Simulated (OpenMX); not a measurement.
# Energy of TiPd along an even scaling of the cell

System: TiPd (2 atoms in the cell).
Method: Kohn-Sham DFT of a periodic cell, PBE, OpenMX 2013 PBE set, no spin polarisation (OpenMX 3.8.5).

The 7 runs differ only in the geometry, by an even scaling of the cell at fixed fractional positions. The structure derives from an entry of the Crystallography Open Database.

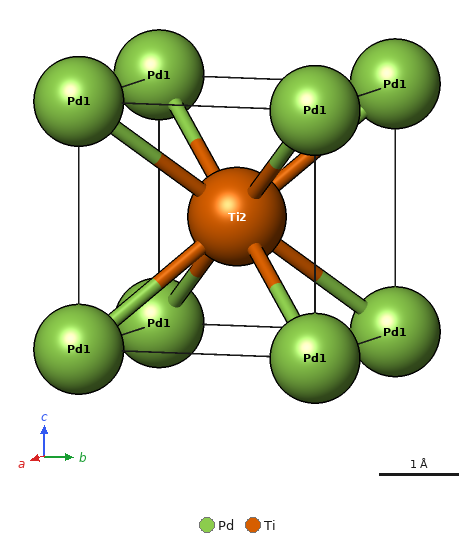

Figure 1. The structure of run 4 (ball-and-stick view of the cell of the calculation, seen slightly off an axis; atoms are numbered from 1 in the order of the input). An atom can appear more than once, as a periodic image.

### Input of run 4
```
System.CurrrentDirectory             ./
System.Name                          TiPd
DATA.PATH                            ./DFT_DATA13
level.of.stdout                      1
level.of.fileout                     0
Species.Number                       2
<Definition.of.Atomic.Species
  Pd  Pd7.0-s3p2d2           Pd_PBE13
  Ti  Ti7.0-s3p2d2           Ti_PBE13
Definition.of.Atomic.Species>

Atoms.Number                         2
Atoms.SpeciesAndCoordinates.Unit     FRAC
<Atoms.SpeciesAndCoordinates
    1  Pd    0.0000000000    0.0000000000    0.0000000000   8.000  8.000
    2  Ti    0.5000000000    0.5000000000    0.5000000000   6.000  6.000
Atoms.SpeciesAndCoordinates>

Atoms.UnitVectors.Unit               Ang
<Atoms.UnitVectors
     3.1800000000    0.0000000000    0.0000000000
     0.0000000000    3.1800000000    0.0000000000
     0.0000000000    0.0000000000    3.1800000000
Atoms.UnitVectors>

scf.XcType                           GGA-PBE
scf.SpinPolarization                 off
scf.ElectronicTemperature            580.226
scf.energycutoff                     400.0
scf.maxIter                          100
scf.EigenvalueSolver                 band
scf.Kgrid                            9 9 9
scf.Mixing.Type                      rmm-diisk
scf.Init.Mixing.Weight               0.05
scf.Min.Mixing.Weight                0.001
scf.Max.Mixing.Weight                0.3
scf.Mixing.History                   25
scf.Mixing.StartPulay                8
scf.criterion                        1.0e-8
scf.stress.tensor                    on
MD.Type                              nomd
```

Command:
```bash
openmx TiPd.dat -nt 1 > TiPd.std
```

Run 5 has the same physical settings and fractional positions; its lattice vectors (Å) are:
```
   3.201060    0.000000    0.000000
   0.000000    3.201060    0.000000
   0.000000    0.000000    3.201060
```

### Results, with one run withheld

| run | volume per atom (Å³) | free energy per atom, from the lowest run given (meV) |
| --- | --- | --- |
| 1 | 15.114 | 31.10 |
| 2 | 15.436 | 13.36 |
| 3 | 15.757 | 3.16 |
| 4 | 16.079 | 0.00 |
| 5 | 16.400 | ? |
| 6 | 16.722 | 12.09 |
| 7 | 17.043 | 25.64 |

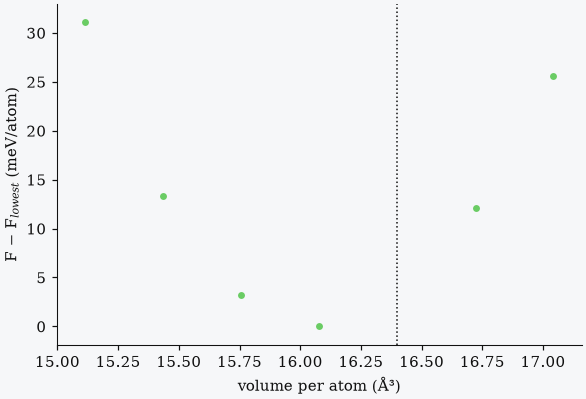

Figure 2. Free energy per atom of the runs given; the dotted line marks run 5.

Fit the runs given and predict run 5.

A cubic polynomial in V^(−2/3) (the Birch–Murnaghan form), fitted to the 6 runs given, misses them by at most 0.11 meV per atom. With x = V^(−2/3) − 0.15748 Å⁻², it reads F = 0.2411 + 652.01 x + 7.1433e+05 x² + 1.2562e+06 x³ (meV per atom). At run 5 it gives 3.24 meV per atom, and the run itself gives 3.33. The fit has its minimum at 16.071 Å³ per atom, where V d²F/dV² gives 156 GPa: the bulk modulus at this level, since symmetry fixes the shape and the positions.

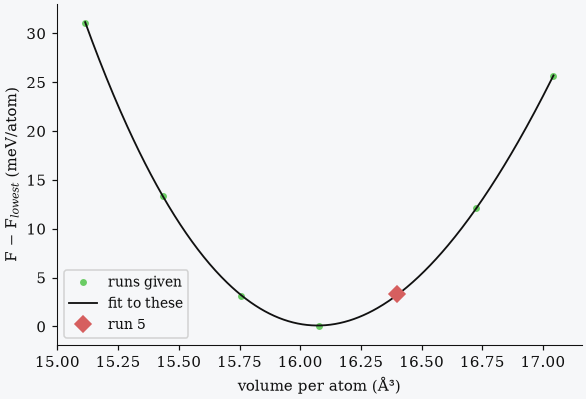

Figure 3. The fit and the withheld run.

### Some lines of the output (run 5)
```
[...]
  Cell_Volume =    221.349241968870 (Bohr^3)
        Total energy (Hartree) at MD = 1
   kloop=0
   kloop=1
   kloop=364
```

Notes: With a small basis of atomic orbitals these values can differ much from converged plane-wave results.

Time and hardware: 7 timed runs behind this (PBE single point; inputs of 2 atoms) took 99 s to 2 min of wall time each (median 1.7 min), on one thread of Arm Neoverse V2. The hosts were shared with other jobs, which can slow a run.
